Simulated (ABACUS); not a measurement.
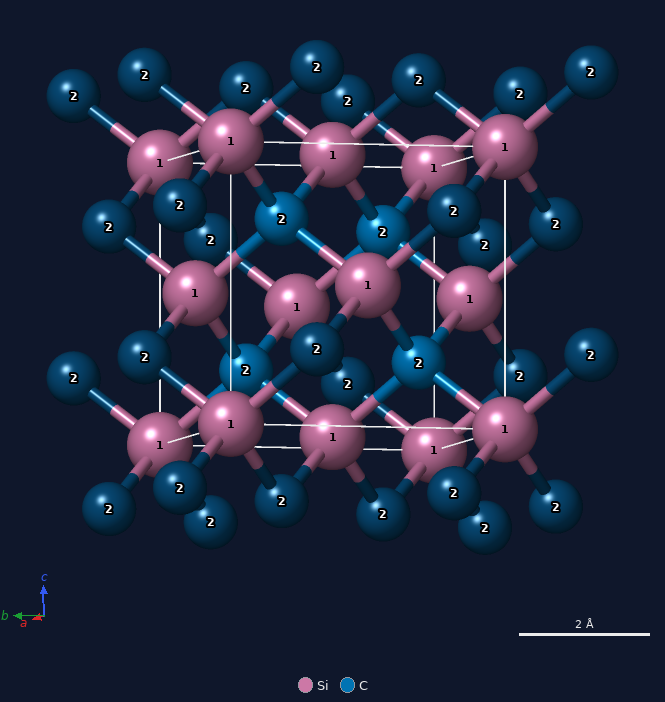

Fig. 1: The structure as given in the input (ball-and-stick view of the cell 4 times as large as that of the calculation, set on its symmetry axes, seen at an oblique angle; neighbours outside the cell are drawn fainter; atoms are numbered from 1 in the order of the input). Near neighbours in the crystal (not all of them lie inside the picture): Si has 4 C at 1.89 Å; C has 4 Si at 1.89 Å.

## SiC: band-structure run

SiC (2 atoms in the cell), computed with Kohn-Sham DFT of a periodic cell, SOGGA, PseudoDojo NC SR 0.4 PBEsol stringent, no spin polarisation (ABACUS 3.10.1).

The structure derives from an entry of the Crystallography Open Database. It belongs to a series of runs on one base structure; here: bands on the converged density.

**What the program printed**
```
ABACUS v3.10.1

               Atomic-orbital Based Ab-initio Computation at UStc

 ------------------------------------------------------------------------------------

 READING GENERAL INFORMATION
                           global_out_dir = OUT.SiC/
                           global_in_card = INPUT
                               pseudo_dir = ./
                              orbital_dir =
                                    DSIZE = 4
                                    GSIZE = 1

 READING UNITCELL INFORMATION
                                    ntype = 2
                  lattice constant (Bohr) = 1.88973
              lattice constant (Angstrom) = 1

 READING ATOM TYPE 1
                               atom label = Si
                      L=0, number of zeta = 1
                      L=1, number of zeta = 1
                      L=2, number of zeta = 1
             number of atom for this type = 1

 READING ATOM TYPE 2
                               atom label = C
                      L=0, number of zeta = 1
                      L=1, number of zeta = 1
                      L=2, number of zeta = 1
             number of atom for this type = 1

                        TOTAL ATOM NUMBER = 2
DIRECT COORDINATES
    atom                   x                   y                   z     mag                  vx                  vy                  vz
taud_Si1            0.0000000000        0.0000000000        0.0000000000  0.0000        0.0000000000        0.0000000000        0.0000000000
taud_C1            0.7500000000        0.7500000000        0.7500000000  0.0000        0.0000000000        0.0000000000        0.0000000000

                          Volume (Bohr^3) = 139.636
                             Volume (A^3) = 20.6919

 Lattice vectors: (Cartesian coordinate: in unit of a_0)
             +3.08157                  +0                  +0
             +1.54079            +2.66872                  +0
             +1.54079           +0.889573            +2.51609
 Reciprocal vectors: (Cartesian coordinate: in unit of 2 pi/a_0)
             +0.32451           -0.187356           -0.132481
                   -0           +0.374712           -0.132481
                   +0                  -0           +0.397442
 The esolver type has been set to : ksdft_pw

                PAO radial cut off (Bohr) = 10

 Read in pseudopotential file is Si.upf
                     pseudopotential type = NC
          exchange-correlation functional = PBESOL
                 nonlocal core correction = 1
                        valence electrons = 4
                                     lmax = 2
                           number of zeta = 2
                     number of projectors = 6
                           L of projector = 0
                           L of projector = 0
                           L of projector = 1
                           L of projector = 1
                           L of projector = 2
                           L of projector = 2
 XC functional updated to : GGA_X_SOGGA+GGA_C_PBE
          exchange-correlation functional = GGA_X_SOGGA+GGA_C_PBE
                PAO radial cut off (Bohr) = 10

 Read in pseudopotential file is C.upf
                     pseudopotential type = NC
          exchange-correlation functional = PBESOL
                 nonlocal core correction = 1
                        valence electrons = 4
                                     lmax = 1
                           number of zeta = 2
                     number of projectors = 4
                           L of projector = 0
                           L of projector = 0
                           L of projector = 1
                           L of projector = 1
 XC functional updated to : GGA_X_SOGGA+GGA_C_PBE
          exchange-correlation functional = GGA_X_SOGGA+GGA_C_PBE
     initial pseudo atomic orbital number = 8

 SETUP THE ELECTRONS NUMBER
            electron number of element Si = 4
      total electron number of element Si = 4
             electron number of element C = 4
       total electron number of element C = 4
            AUTOSET number of electrons:  = 8
                           occupied bands = 4
                                   NBANDS = 14
                                   NLOCAL = 18

 SETUP THE PLANE WAVE BASIS
 energy cutoff for charge/potential (unit:Ry) = 328
            fft grid for charge/potential = [ 36, 36, 36 ]
                        fft grid division = [ 1, 1, 1 ]
        big fft grid for charge/potential = [ 36, 36, 36 ]
                                     nbxx = 46656
                                     nrxx = 46656

 SETUP PLANE WAVES FOR CHARGE/POTENTIAL
                    number of plane waves = 14067
                         number of sticks = 769

 PARALLEL PW FOR CHARGE/POTENTIAL
     PROC   COLUMNS(POT)             PW
        1            769          14067
 --------------- sum -------------------
        1            769          14067
                            number of |g| = 190
                                  max |g| = 29.6438
                                  min |g| = 0

----------- Double Check Mixing Parameters Begin ------------
mixing_type: broyden
mixing_beta: 0.7
mixing_gg0: 1
mixing_gg0_min: 0.1
mixing_ndim: 8
----------- Double Check Mixing Parameters End ------------

 SETUP K-POINTS
                                    nspin = 1
                                   nkstot = 102
K-POINTS DIRECT COORDINATES
 KPOINTS    DIRECT_X    DIRECT_Y    DIRECT_Z  WEIGHT
       1  0.00000000  0.00000000  0.00000000  1.0000
       2  0.05000000  0.00000000  0.05000000  1.0000
       3  0.10000000  0.00000000  0.10000000  1.0000
       4  0.15000000  0.00000000  0.15000000  1.0000
       5  0.20000000  0.00000000  0.20000000  1.0000
       6  0.25000000  0.00000000  0.25000000  1.0000
       7  0.30000000  0.00000000  0.30000000  1.0000
       8  0.35000000  0.00000000  0.35000000  1.0000
       9  0.40000000  0.00000000  0.40000000  1.0000
      10  0.45000000  0.00000000  0.45000000  1.0000
      11  0.50000000  0.00000000  0.50000000  1.0000
      12  0.50000000  0.02500000  0.52500000  1.0000
      13  0.50000000  0.05000000  0.55000000  1.0000
      14  0.50000000  0.07500000  0.57500000  1.0000
      15  0.50000000  0.10000000  0.60000000  1.0000
      16  0.50000000  0.12500000  0.62500000  1.0000
      17  0.50000000  0.15000000  0.65000000  1.0000
      18  0.50000000  0.17500000  0.67500000  1.0000
      19  0.50000000  0.20000000  0.70000000  1.0000
      20  0.50000000  0.22500000  0.72500000  1.0000
      21  0.50000000  0.25000000  0.75000000  1.0000
      22  0.48750000  0.26250000  0.75000000  1.0000
      23  0.47500000  0.27500000  0.75000000  1.0000
      24  0.46250000  0.28750000  0.75000000  1.0000
      25  0.45000000  0.30000000  0.75000000  1.0000
      26  0.43750000  0.31250000  0.75000000  1.0000
      27  0.42500000  0.32500000  0.75000000  1.0000
      28  0.41250000  0.33750000  0.75000000  1.0000
      29  0.40000000  0.35000000  0.75000000  1.0000
      30  0.38750000  0.36250000  0.75000000  1.0000
[... 72 further k points ...]

           k-point number in this process = 26
       minimum distributed K point number = 25

[... K-POINTS CARTESIAN COORDINATES: 26 rows ...]

[... K-POINTS DIRECT COORDINATES: 26 rows ...]

 SETUP PLANE WAVES FOR WAVE FUNCTIONS
     energy cutoff for wavefunc (unit:Ry) = 82
              fft grid for wave functions = [ 36, 36, 36 ]
                    number of plane waves = 2277
                         number of sticks = 235

 PARALLEL PW FOR WAVE FUNCTIONS
     PROC   COLUMNS(POT)             PW
        1            235           2277
 --------------- sum -------------------
        1            235           2277

 SETUP NONLOCAL PSEUDOPOTENTIALS IN PLANE WAVE BASIS
 Si non-local projectors:
 projector 1 L=0
 projector 2 L=0
 projector 3 L=1
 projector 4 L=1
 projector 5 L=2
 projector 6 L=2
 C non-local projectors:
 projector 1 L=0
 projector 2 L=0
 projector 3 L=1
 projector 4 L=1
      TOTAL NUMBER OF NONLOCAL PROJECTORS = 26

 Init Non-Local PseudoPotential table :
 Init Non-Local-Pseudopotential done.

                                     npwx = 1807

 Make real space PAO into reciprocal space.
       max mesh points in Pseudopotential = 1001
     dq(describe PAO in reciprocal space) = 0.01
                                    max q = 1091

 number of pseudo atomic orbitals for Si is 2
WARNING: norm of atomic wavefunction # 2 of atomic type Si is 0.999853, renormalized

 number of pseudo atomic orbitals for C is 2
WARNING: norm of atomic wavefunction # 2 of atomic type C is 0.999989, renormalized

 -------------------------------------------
 NONSELF-CONSISTENT
 -------------------------------------------
                                 init_chg = file
 try to read charge from file
 Read in the charge density: OUT.SiC//SiC-CHARGE-DENSITY.restart

 PW ALGORITHM --------------- ION=   1  ELEC=   1--------------------------------
 k(1/102) Iter steps (avg)=10 threshold=1e-07
 k(2/102) Iter steps (avg)=11 threshold=1e-07
 k(3/102) Iter steps (avg)=10 threshold=1e-07
 k(4/102) Iter steps (avg)=10 threshold=1e-07
 k(5/102) Iter steps (avg)=11 threshold=1e-07
 k(6/102) Iter steps (avg)=12 threshold=1e-07
 k(7/102) Iter steps (avg)=13 threshold=1e-07
 k(8/102) Iter steps (avg)=18 threshold=1e-07
 k(9/102) Iter steps (avg)=20 threshold=1e-07
 k(10/102) Iter steps (avg)=17 threshold=1e-07
 k(11/102) Iter steps (avg)=15 threshold=1e-07
 k(12/102) Iter steps (avg)=14 threshold=1e-07
 k(13/102) Iter steps (avg)=16 threshold=1e-07
 k(14/102) Iter steps (avg)=18 threshold=1e-07
 k(15/102) Iter steps (avg)=31 threshold=1e-07
 k(16/102) Iter steps (avg)=17 threshold=1e-07
 k(17/102) Iter steps (avg)=19 threshold=1e-07
 k(18/102) Iter steps (avg)=17 threshold=1e-07
 k(19/102) Iter steps (avg)=18 threshold=1e-07
 k(20/102) Iter steps (avg)=37 threshold=1e-07
 k(21/102) Iter steps (avg)=48 threshold=1e-07
 k(22/102) Iter steps (avg)=19 threshold=1e-07
 k(23/102) Iter steps (avg)=19 threshold=1e-07
 k(24/102) Iter steps (avg)=21 threshold=1e-07
 k(25/102) Iter steps (avg)=16 threshold=1e-07
 k(26/102) Iter steps (avg)=16 threshold=1e-07
[... levels at 26 k points of this process ...]

 Density error is 0.00000000000
                          Error Threshold = 1.00000000000e-07
----------------------------------------------------------
     Energy           Rydberg                 eV
----------------------------------------------------------
 E_KohnSham     -20.4912749112       -278.7980980766
 E_KS(sigma->0) -20.4912748600       -278.7980973807
 E_Harris       -20.4912749112       -278.7980980766
 E_band         2.0345403691         27.6813418314
 E_one_elec     5.6181390189         76.4387028131
 E_Hartree      2.2657160779         30.8266487101
 E_xc           -7.4439081200        -101.2795658206
 E_Ewald        -20.9312217857       -284.7838823874
 E_entropy(-TS) -0.0000001023        -0.0000013918
 E_descf        0.0000000000         0.0000000000
 E_exx          0.0000000000         0.0000000000
 E_Fermi        0.7391628701         10.0568267839
----------------------------------------------------------

 charge density convergence is achieved
 final etot is -278.79809808 eV
 EFERMI = 10.056826784 eV

 STATE ENERGY(eV) AND OCCUPATIONS    NSPIN == 1
 1/26 kpoint (Cartesian) = 0.0000 0.0000 0.0000 (1807 pws)
       1       -6.01349      0.0196078
       2        9.45845      0.0196077
       3        9.45845      0.0196077
       4        9.45845      0.0196077
       5        15.5657    2.77183e-50
       6        16.6496    1.06666e-59
       7        16.6496    1.06665e-59
       8        16.6496    1.06663e-59
       9        23.8815        0.00000
      10        23.8815        0.00000
      11        25.5767        0.00000
      12        26.4857        0.00000
      13        26.4857        0.00000
      14        26.4857        0.00000

 2/26 kpoint (Cartesian) = 0.016225 -0.0093678 0.013248 (1787 pws)
       1       -5.94782      0.0196078
       2        9.24879      0.0196078
       3        9.32596      0.0196078
       4        9.32596      0.0196078
       5        15.7442    7.81328e-52
       6        16.4809    3.11800e-58
       7        16.8402    2.35871e-61
       8        16.8402    2.35871e-61
       9        22.9528        0.00000
      10        23.9547        0.00000
      11        25.8037        0.00000
      12        26.6179        0.00000
      13        26.6179        0.00000
      14        27.2939        0.00000

 3/26 kpoint (Cartesian) = 0.032451 -0.018736 0.026496 (1780 pws)
       1       -5.75141      0.0196078
       2        8.69599      0.0196078
       3        8.97392      0.0196078
       4        8.97392      0.0196078
       5        15.7894    3.16445e-52
       6        16.3914    1.86475e-57
       7        17.3632    6.76563e-66
       8        17.3632    6.76563e-66
       9        21.4323        0.00000
      10        24.1737        0.00000
      11        26.5787        0.00000
      12        27.0143        0.00000
      13        27.0143        0.00000
      14        28.3801        0.00000

 4/26 kpoint (Cartesian) = 0.048676 -0.028103 0.039744 (1756 pws)
       1       -5.42613      0.0196078
       2        7.93460      0.0196078
       3        8.49754      0.0196078
       4        8.49754      0.0196078
       5        15.1130    2.37051e-46
       6        16.6935    4.43336e-60
       7        18.1144    2.01839e-72
       8        18.1144    2.01839e-72
       9        20.2929        0.00000
      10        24.5369        0.00000
      11        27.6728        0.00000
      12        27.6728        0.00000
      13        27.7404        0.00000
      14        29.2498        0.00000

 5/26 kpoint (Cartesian) = 0.064902 -0.037471 0.052992 (1748 pws)
       1       -4.97543      0.0196078
       2        7.05468      0.0196078
       3        7.98299      0.0196078
       4        7.98299      0.0196078
       5        14.2545    6.79492e-39
       6        16.3901    1.91592e-57
       7        18.9957    4.47151e-80
       8        18.9957    4.47151e-80
       9        20.1544        0.00000
      10        25.0410        0.00000
      11        28.5823        0.00000
      12        28.5823        0.00000
      13        29.1487        0.00000
      14        30.0155        0.00000

 6/26 kpoint (Cartesian) = 0.081127 -0.046839 0.066240 (1748 pws)
       1       -4.40499      0.0196078
       2        6.09693      0.0196078
       3        7.48923      0.0196078
       4        7.48923      0.0196078
       5        13.3276    7.63540e-31
       6        15.6264    8.24146e-51
       7        19.9347    3.11974e-88
       8        19.9347    3.11974e-88
       9        20.8202        0.00000
      10        25.6798        0.00000
      11        29.7078        0.00000
      12        29.7078        0.00000
      13        30.5353        0.00000
      14        30.9319        0.00000

[... levels at 20 further k points ...]

 --------------------------------------------
 !FINAL_ETOT_IS -278.7980980765724 eV
 --------------------------------------------

 Output bands in file: OUT.SiC/BANDS_1.dat
```

**Standard output**
```
ABACUS v3.10.1

               Atomic-orbital Based Ab-initio Computation at UStc

 dft_functional readin is: GGA_X_SOGGA+GGA_C_PBE
 dft_functional in pseudopot file is: PBESOL
 Please make sure this is what you need
 dft_functional readin is: GGA_X_SOGGA+GGA_C_PBE
 dft_functional in pseudopot file is: PBESOL
 Please make sure this is what you need
 UNIFORM GRID DIM        : 36 * 36 * 36
 UNIFORM GRID DIM(BIG)   : 36 * 36 * 36
func,idGGA_X_SOGGA 150
func,idGGA_C_PBE 130
 ---------------------------------------------------------
 ---------------------------------------------------------
 SPIN    KPOINTS         PROCESSORS  THREADS
 1       102             4           4
 ---------------------------------------------------------
 Use plane wave basis
 ---------------------------------------------------------
 ELEMENT NATOM       XC
 Si      1
 C       1
 ---------------------------------------------------------
 Initial plane wave basis and FFT box
 ---------------------------------------------------------
 -------------------------------------------
 NONSELF-CONSISTENT :
 -------------------------------------------
 START CHARGE      : file
 ITER       ETOT/eV          EDIFF/eV         DRHO     TIME/s
 DA1     -2.78798098e+02   0.00000000e+00   0.0000e+00   4.79
```

This output came from the following input.

**Input file**
```
INPUT_PARAMETERS
suffix              SiC
calculation         nscf
basis_type          pw
pseudo_dir          ./
symmetry            -1
dft_functional      GGA_X_SOGGA+GGA_C_PBE
ecutwfc             82.0
pseudo_rcut         10
nspin               1
nbands              14
ks_solver           dav
smearing_method     fd
smearing_sigma      0.00367493
scf_thr             1e-08
scf_nmax            100
mixing_type         broyden
mixing_beta         0.7
init_chg            file
pw_diag_thr         1e-07
out_band            1
kpar                4
```

**File STRU**
```
ATOMIC_SPECIES
Si 28.0850 Si.upf
C 12.0110 C.upf

LATTICE_CONSTANT
1.8897261246

LATTICE_VECTORS
3.0815713500 0.0000000000 0.0000000000
1.5407856750 2.6687190727 0.0000000000
1.5407856750 0.8895730242 2.5160924712

ATOMIC_POSITIONS
Direct

Si
0.0
1
0.0000000000 0.0000000000 0.0000000000 1 1 1

C
0.0
1
0.7500000000 0.7500000000 0.7500000000 1 1 1
```

**File KPT**
```
K_POINTS
12
Line
0.00000000 0.00000000 0.00000000 10 // G
0.50000000 0.00000000 0.50000000 10 // X
0.50000000 0.25000000 0.75000000 10 // W
0.37500000 0.37500000 0.75000000 10 // K
0.00000000 0.00000000 0.00000000 10 // G
0.50000000 0.50000000 0.50000000 10 // L
0.62500000 0.25000000 0.62500000 10 // U
0.50000000 0.25000000 0.75000000 10 // W
0.50000000 0.50000000 0.50000000 10 // L
0.37500000 0.37500000 0.75000000 1 // K
0.62500000 0.25000000 0.62500000 10 // U
0.50000000 0.00000000 0.50000000 1 // X
```

Launched with:
```bash
OMP_NUM_THREADS=1 mpirun -np 4 abacus > log
```

**Key numbers**

| quantity | value |
| --- | --- |
| outcome | converged |
| space group (tolerance 0.01 Å) | F-43m (216) |
| electrons treated | 8 |
| Fermi energy of the self-consistent step | 10.033 eV |
| gap on the band path | 1.14 eV |
| hardware | 4 threads of AMD EPYC (Zen 3), 16 GiB of memory available, shared host |
| wall time | 5.3 s (CPU time 21 s) |
| peak memory | 0.36 GiB |
